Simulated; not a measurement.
## Geometry relaxation, with input and output: TiSi2 (part 2 of 2)

Continued. System: TiSi2 (Fddd, 6 atoms in the cell). Method: DFT r2SCAN, scalar-relativistic, plane waves, PAW, no spin polarisation; cutoff 500 eV, 10×10×10 k-mesh, Gaussian smearing of 0.1 eV. The structure derives from an entry of the Crystallography Open Database. It belongs to a series of runs on one base structure; here: volume × 1.06, shape and atoms relaxed.

Geometry of the input (Å; fractional positions):
```
0.0000  4.2057  4.3302
2.4384  0.0000  4.3302
2.4384  4.2057  0.0000
Ti 0.7500  0.7500  0.7500
Ti 0.5000  0.5000  0.5000
Si 0.0876  0.4124  0.0876
Si 0.4124  0.0876  0.4124
Si 0.1624  0.8376  0.1624
Si 0.8376  0.1624  0.8376
```

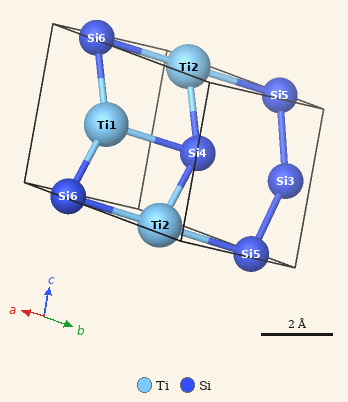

**Figure 1.** The geometry at step 2 of the log (ball-and-stick view of the reduced cell, seen at an oblique angle; atoms are numbered from 1 in the order of the input).

### What the program printed, continued
```
SCF iter   1: F=—  HF=-7568.062468 eV  |F-HF|=—  |Δ(HF+E_count)|=         —  Δρ=2.43e-4  dr2=4.88e-5  dr2_τ=5.29e-5  ethr=1.21e-7  ⟨swp⟩=2.1  Hψ=22210  notcnv=0
preconditioner: auto → Kerker (q_TF=auto, 2.389 Å⁻¹)  [metal: Δε(μ)=0.010 eV  Ē_g=6.546 eV  σ=0.100 eV  W_gap=0.06  n_scr=16 (ndim 8)  ℏωp=19.3 eV  f_vac=0.000  D(μ)=2.09/eV (n_scr^D=12)]
SCF iter   2: F=—  HF=-7568.062500 eV  |F-HF|=—  |Δ(HF+E_count)|=   3.23e-5  Δρ=1.13e-4  dr2=1.20e-5  dr2_τ=2.13e-7  ethr=1.21e-7  ⟨swp⟩=2.9  Hψ=7918  notcnv=0
SCF iter   3: F=—  HF=-7568.062498 eV  |F-HF|=—  |Δ(HF+E_count)|=   2.09e-6  Δρ=3.60e-5  dr2=1.35e-6  dr2_τ=4.08e-8  ethr=3.00e-8  ⟨swp⟩=1.1  Hψ=4557  notcnv=0
SCF iter   4: F=-7568.062498 eV  HF=-7568.062498 eV  |F-HF|=1.22e-7  |Δ(HF+E_count)|=   1.12e-7  Δρ=1.39e-5  dr2=2.03e-7  dr2_τ=1.51e-8  ethr=8.39e-10  ⟨swp⟩=9.5  Hψ=30264  notcnv=0
SCF 3 converged in 4 iterations: F = -7568.062498 eV  dr2 = 2.03e-7
relax step   3: F+E_penalty+E_count = -7568.06249783 eV  Δ(F+E_penalty+E_count) = -1.939e-4 eV  max|allowed force component| = 2.526e-3 eV/Å  Δτ_max = 0.0001 Å  P = -7.482 GPa  Ω = 88.815 Å³  energy of the carried Pulay correction = +7.018e-18 eV  fix = [volume]  reactions: volume -7.482 GPa  (4 SCF iters, dr2 threshold 3.36e-7 eV, accepted)
Initial wavefunctions: pseudopotential atomic-orbital guess (no wavefunctions were taken with the density)
iter 1 solved again at ethr=5.03e-8 eV; its pass at ethr=3.10e-3 eV (dr2=2.01e-5 eV) is discarded
SCF iter   1: F=—  HF=-7568.062509 eV  |F-HF|=—  |Δ(HF+E_count)|=         —  Δρ=1.94e-5  dr2=2.10e-7  dr2_τ=5.07e-8  ethr=5.03e-8  ⟨swp⟩=3.1  Hψ=32727  notcnv=0
SCF iter   2: F=—  HF=-7568.062509 eV  |F-HF|=—  |Δ(HF+E_count)|=   1.50e-7  Δρ=8.83e-6  dr2=3.03e-8  dr2_τ=9.52e-9  ethr=5.24e-10  ⟨swp⟩=2.6  Hψ=7258  notcnv=0
SCF iter   3: F=—  HF=-7568.062509 eV  |F-HF|=—  |Δ(HF+E_count)|=   2.20e-7  Δρ=4.98e-6  dr2=1.17e-8  dr2_τ=1.96e-9  ethr=7.57e-11  ⟨swp⟩=2.3  Hψ=5524  notcnv=0
SCF iter   4: F=-7568.062509 eV  HF=-7568.062509 eV  |F-HF|=5.31e-9  |Δ(HF+E_count)|=   7.34e-8  Δρ=1.00e-6  dr2=1.28e-10  dr2_τ=1.02e-10  ethr=1.00e-12  ⟨swp⟩=5.9  Hψ=25790  notcnv=0
SCF 4 converged in 4 iterations: F = -7568.062509 eV  dr2 = 1.28e-10
relax step   4: F+E_penalty+E_count = -7568.06250880 eV  Δ(F+E_penalty+E_count) = -1.098e-5 eV  max|allowed force component| = 2.588e-3 eV/Å  Δτ_max = 0.0000 Å  P = -7.481 GPa  Ω = 88.815 Å³  fix = [volume]  reactions: volume -7.481 GPa  stress off target by 4.56e-2 GPa on what of the cell is left free  SCF on the basis re-selected at this cell (its energy is not comparable with the rows above)  (4 SCF iters)
basis re-selected at this cell: Δ(F+E_penalty+E_count) = -1.098e-5 eV, ΔP = +0.000 GPa vs the last step (what re-selecting the basis moved, of the pressure what is left beyond the Pulay correction that the steps carried, after the strain that the cell walked since its last selection, with what the two solves' SCF thresholds leave and, on support functions, any second-order correction that the steps lacked; it is no measure of the basis error at this ecutwfc). This SCF's stress stands 4.56e-2 GPa from its target on what of the cell is left free (relax.cell.stress_tol is 1.00e-1 GPa) and its largest allowed force component is 2.59e-3 eV/Å (relax.f_tol is 1.00e-2 eV/Å): within both
SCF converged after 4 iterations
Free energy (F): -7568.062509 eV
Harris-Foulkes:  -7568.062509 eV  (|F-HF|=5.31e-9)
Internal energy: -7568.052060 eV  (E = F + TS)
E sigma→0 (E₀):  -7568.057284 eV
Entropy (-TS):   -0.010449 eV (-1.741 meV/atom)
Fermi energy:    11.851148 eV
--- Per-component energies (eV) ---
  E_band       = -278.023488
  E_kinetic    = 712.138076
  E_local      = -2077.304105  (includes V_loc(G=0)·N_el)
  E_nonlocal   = 110.615641
  E_hartree    = 895.741085
  E_xc         = -396.191665
  E_vxc        = -472.112036  (∫ρ·V_xc dr)
  E_paw        = -4190.591575  (= ΣΔE_a)
  E_vpaw       = -369.634291  (= ΣTr[D̂ρ^β])
  E_aug_tail   = 0.000219  (compensation charges beyond the density's cutoff)
  E_vtau       = 26.790552  (kinetic-family band-sum trace: ∫τ·v_τ [+ j·A + Jᵃ·Aᵃ] dr)
  E_ewald      = -2621.647091
  E_core_change = -0.812646  (= ΣΔE_core)
  E_smearing   = -0.010449  (= −TS)
  E_closure    = -0.000000  (closes the sum)
  Σ components = -7568.062509   (vs F -7568.062509, Δ=0.00e0)
--- Forces (eV/Å), atoms counted from 1 ---
  atom   1  Ti     0.00000000     0.00000000     0.00000000
  atom   2  Ti     0.00000000     0.00000000     0.00000000
  atom   3  Si     0.00000000     0.00258832     0.00000000
  atom   4  Si     0.00000000    -0.00258832     0.00000000
  atom   5  Si     0.00000000    -0.00258832     0.00000000
  atom   6  Si     0.00000000     0.00258832     0.00000000
  max |Σ_I F_I| component: 0.00e0 eV/Å
--- Stress (GPa, compression-positive) ---
       -7.526907       0.000000       0.000000
        0.000000      -7.463341       0.000000
        0.000000       0.000000      -7.453568
  P = ⅓ Tr σ = -7.4813 GPa (-74.813 kbar)
--- Band table (eV; the first three rows and the last of 171) ---
  k-point 0: bands = ["-47.0045", "-46.9814", "-22.2989", "-22.2872", "-22.2212", "-22.2084", "-22.2017", "-22.1810", "-1.1428", "5.0013", "5.7378", "6.3359", "6.7039", "7.8864", "7.9995", "9.1968", "9.5084", "9.5578", "9.8443", "10.3195", "10.9204", "13.9771", "14.9646", "15.0940", "15.2017", "15.3740"]
  k-point 1: bands = ["-47.0040", "-46.9818", "-22.2986", "-22.2869", "-22.2237", "-22.2084", "-22.2008", "-22.1813", "-1.0368", "4.8279", "5.3171", "6.2179", "6.9825", "7.8489", "8.1686", "9.1241", "9.3988", "9.5192", "10.3389", "10.4086", "10.8916", "13.8788", "14.8823", "14.9332", "15.1651", "15.2215"]
  k-point 2: bands = ["-47.0028", "-46.9830", "-22.2988", "-22.2849", "-22.2303", "-22.2080", "-22.1988", "-22.1819", "-0.7246", "4.4375", "4.5191", "6.1090", "6.9840", "7.7312", "8.6369", "8.7516", "9.7855", "9.9313", "10.6143", "10.6713", "11.1306", "13.5830", "14.5882", "14.6981", "14.8332", "14.9251"]
  k-point 170: bands = ["-46.9928", "-46.9928", "-22.2734", "-22.2734", "-22.2379", "-22.2379", "-22.1924", "-22.1924", "0.8433", "0.8433", "6.5305", "6.5305", "6.8423", "6.8423", "8.8260", "8.8260", "10.0762", "10.0762", "10.8691", "10.8691", "12.6950", "12.6950", "15.0359", "15.0359", "15.2045", "15.2045"]
--- Relaxed structure (3 steps of the walk, 3 accepted, 1 SCFs on fresh bases) ---
  F+E_penalty+E_count = -7568.06250880 eV   max|allowed force component| = 2.588e-3 eV/Å   (the final SCF, on the basis selected at the relaxed cell)
  cell:  # Å, volume = 88.8151 Å³
    - [0.0, 4.215478418249576, 4.318686637315327]
    - [2.439262164310966, 0.0, 4.318686637315327]
    - [2.439262164310966, 4.215478418249576, 0.0]
  atoms:
    - { symbol: Ti, position: [0.75, 0.75, 0.7499999999999998] }
    - { symbol: Ti, position: [0.49999999999999994, 0.49999999999999994, 0.49999999999999994] }
    - { symbol: Si, position: [0.08782488354385806, 0.4121751164561419, 0.08782488354385806] }
    - { symbol: Si, position: [0.41217511645614197, 0.08782488354385798, 0.4121751164561419] }
    - { symbol: Si, position: [0.16217511645614197, 0.837824883543858, 0.16217511645614197] }
    - { symbol: Si, position: [0.837824883543858, 0.1621751164561419, 0.837824883543858] }
```

### Trajectory as extended XYZ (Å, eV, eV/Å), 4 frames, from step=1 to step=4
```
6
Lattice="0.0000 4.2057 4.3302 2.4384 0.0000 4.3302 2.4384 4.2057 0.0000" Properties=species:S:1:pos:R:3:forces:R:3 step=1 energy=-7568.06137 pressure_GPa=-7.63
Ti    3.6576    6.3086    6.4954    0.0000   0.0000   0.0000
Ti    2.4384    4.2057    4.3302    0.0000   0.0000   0.0000
Si    1.2192    0.7365    2.1651    0.0000   0.0174   0.0000
Si    1.2192    3.4693    2.1651    0.0000  -0.0174   0.0000
Si    2.4384    1.3664    4.3302    0.0000  -0.0174   0.0000
Si    2.4384    7.0451    4.3302    0.0000   0.0174   0.0000
6
Lattice="0.0000 4.2210 4.3157 2.4378 0.0000 4.3157 2.4378 4.2210 0.0000" Properties=species:S:1:pos:R:3:forces:R:3 step=2 energy=-7568.06230 pressure_GPa=-7.43
Ti    3.6567    6.3315    6.4735    0.0000   0.0000   0.0000
Ti    2.4378    4.2210    4.3157    0.0000   0.0000   0.0000
Si    1.2189    0.7415    2.1578    0.0000   0.0028   0.0000
Si    1.2189    3.4795    2.1578    0.0000  -0.0028   0.0000
Si    2.4378    1.3690    4.3157    0.0000  -0.0028   0.0000
Si    2.4378    7.0729    4.3157    0.0000   0.0028   0.0000
6
Lattice="0.0000 4.2155 4.3187 2.4393 0.0000 4.3187 2.4393 4.2155 0.0000" Properties=species:S:1:pos:R:3:forces:R:3 step=3 energy=-7568.06250 pressure_GPa=-7.48
Ti    3.6589    6.3232    6.4780    0.0000   0.0000   0.0000
Ti    2.4393    4.2155    4.3187    0.0000   0.0000   0.0000
Si    1.2196    0.7404    2.1593    0.0000   0.0025   0.0000
Si    1.2196    3.4750    2.1593    0.0000  -0.0025   0.0000
Si    2.4393    1.3673    4.3187    0.0000  -0.0025   0.0000
Si    2.4393    7.0637    4.3187    0.0000   0.0025   0.0000
6
Lattice="0.0000 4.2155 4.3187 2.4393 0.0000 4.3187 2.4393 4.2155 0.0000" Properties=species:S:1:pos:R:3:forces:R:3 step=4 energy=-7568.06251 pressure_GPa=-7.48
Ti    3.6589    6.3232    6.4780    0.0000   0.0000   0.0000
Ti    2.4393    4.2155    4.3187    0.0000   0.0000   0.0000
Si    1.2196    0.7404    2.1593    0.0000   0.0026   0.0000
Si    1.2196    3.4750    2.1593    0.0000  -0.0026   0.0000
Si    2.4393    1.3673    4.3187    0.0000  -0.0026   0.0000
Si    2.4393    7.0637    4.3187    0.0000   0.0026   0.0000
```

### Summary

- outcome: converged
- space group (tolerance 0.01 Å): Fddd (70)
- electrons treated: 40
- free energy: −7568.0625 eV
- Fermi energy: 11.851 eV
- gap on the k-point mesh: none (metallic)
- pressure: −7.48 GPa
- final volume: 88.82 Å³
- largest force (length of the vector) at the end: 0.003 eV/Å
- final cell: a = 6.035 Å, b = 4.960 Å, c = 4.870 Å, α = 75.74°, β = 52.80°, γ = 51.46°
- hardware: 2 threads of Arm Neoverse V1, 24 GiB of memory available, shared host
- wall time: 2 min (CPU time 4 min)
- peak memory: 0.97 GiB

### Notes

The cell is under a tension of 7.5 GPa at this level, so it is not at its volume of zero pressure.
